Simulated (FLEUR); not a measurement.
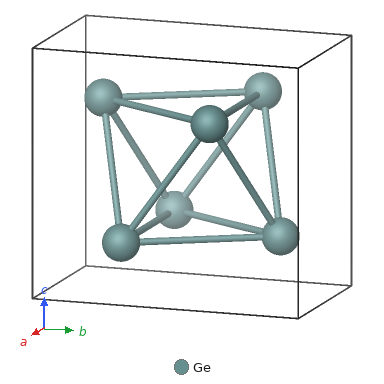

System: Ge, space group Cmcm (No. 63). The picture shows the conventional cell.

The given structure:
```xyz
2
Lattice="1.4881 -2.5947 0.0000 1.4881 2.5947 0.0000 0.0000 0.0000 4.7276" Properties=species:S:1:pos:R:3 pbc="T T T"
Ge    1.4881    0.8643    1.1819
Ge    1.4881   -0.8643    3.5457
```

Computed with FLEUR MaX-R8.1 (later development tree): all-electron LAPW DFT, no spin polarisation; energies at scaled volumes of the given cell, shape and fractions fixed, counted from the fit's minimum, third-order Birch-Murnaghan fit. Level: SCAN.

k mesh 10×10×6; occupations Fermi–Dirac; smearing width 0.05 eV; potentials all electron; program settings basis FLAPW, kmax 4.1 1/bohr.

Describe the result: the energy against volume. The volume takes the values 17.16, 17.52, 18.25, 18.98, 19.35 Å³/atom.

A third-order Birch–Murnaghan fit gives V0 = 18.35 Å³/atom, B0 = 76.8 GPa and B′ = 4.0. The energy is 20.74 meV/atom at volume 17.16 Å³/atom and 11.92 meV/atom at 19.35 Å³/atom; the lowest computed point is at volume 18.25 Å³/atom (0.12 meV/atom), and no other minimum shows among the points.

| volume (Å³/atom) | energy (meV/atom) |
| --- | --- |
| 17.16 | 20.74 |
| 17.52 | 9.63 |
| 18.25 | 0.12 |
| 18.98 | 4.96 |
| 19.35 | 11.92 |

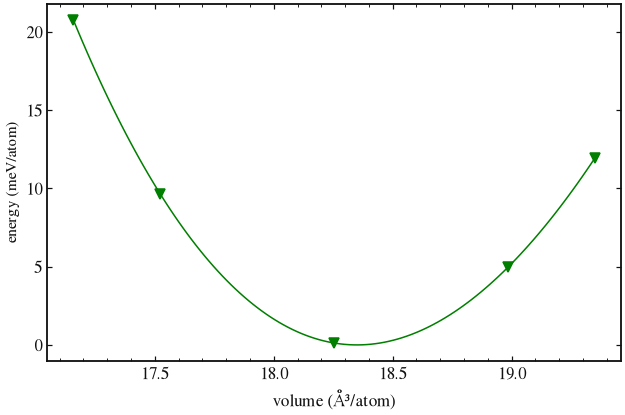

Limits of the calculation: the atomic fractions, and in a volume scan the shape, are frozen while scaling, which makes layered, chain and framework solids too stiff.
